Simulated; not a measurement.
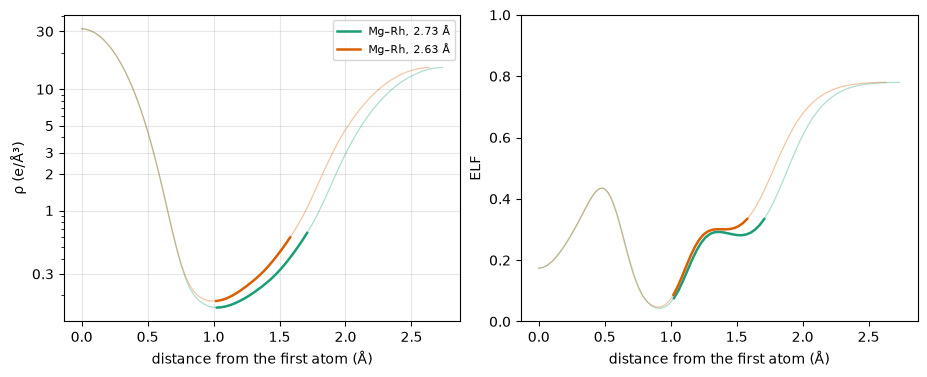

The picture shows: MgRh. Valence electron density and electron localisation function along straight lines between neighbouring atoms. Thin, pale parts lie inside the atomic spheres.

Space group Cmmm; changed on purpose from its base cell (strain +0.0562 x Voigt [0, 0, 0, 0, 1, 0], atoms carried along); computed without spin polarisation.

Method: DFT r2SCAN, scalar-relativistic, plane waves, PAW.

Core electrons are frozen (PAW), and the valence fields are smoothed inside the atomic spheres.

The calculation's input:

```
crystal:
  lattice:
    - [3.0992, 0.0, 0.08708752]
    - [0.0, 3.0992, 0.0]
    - [0.08708752, 0.0, 3.0992]
  atoms:
    - { symbol: Mg, position: [0.0, 0.0, 0.0] }
    - { symbol: Rh, position: [0.5, 0.5, 0.5] }
basis:
  ecutwfc: 500
kpoints:
  mp_grid: { grid: [16, 16, 16] }
hamiltonian:
  xc: r2scan
scf:
  occupations: { method: gaussian, width: 0.15 }
output:
  forces: true
  stress: true
  eigenvalues: true
  write_density: true
  write_potential: true
  elf: true
  volumetric_format: npy
```

Command:

```sh
dft run input.yaml --threads 1 --pin off --max-ram 2560MiB --backend cpu --events-out ev --progress --plain --runs-dir out
```

Below, planes, directions and counts refer to the conventional cell (a = 4.26 Å, b = 4.51 Å, c = 3.10 Å, α = 90.00°, β = 90.00°, γ = 90.00°).

Compare the contacts.

Answer. Mg–Rh (2.73 Å): ρ is about 0.24 e/Å³ halfway; the ELF is about 0.30 at the midpoint; no shared electron pair shows on this line.
Mg–Rh (2.63 Å): ρ is about 0.27 e/Å³ halfway; the ELF is about 0.30 at the midpoint: no shared electron pair shows on this line.

The r2SCAN single point behind this (2 atoms in its input) took 48 s (wall time) on one thread of Arm Neoverse V1, with a peak memory of 0.63 GiB. The host was shared, so the time is rough. The program was a development build.
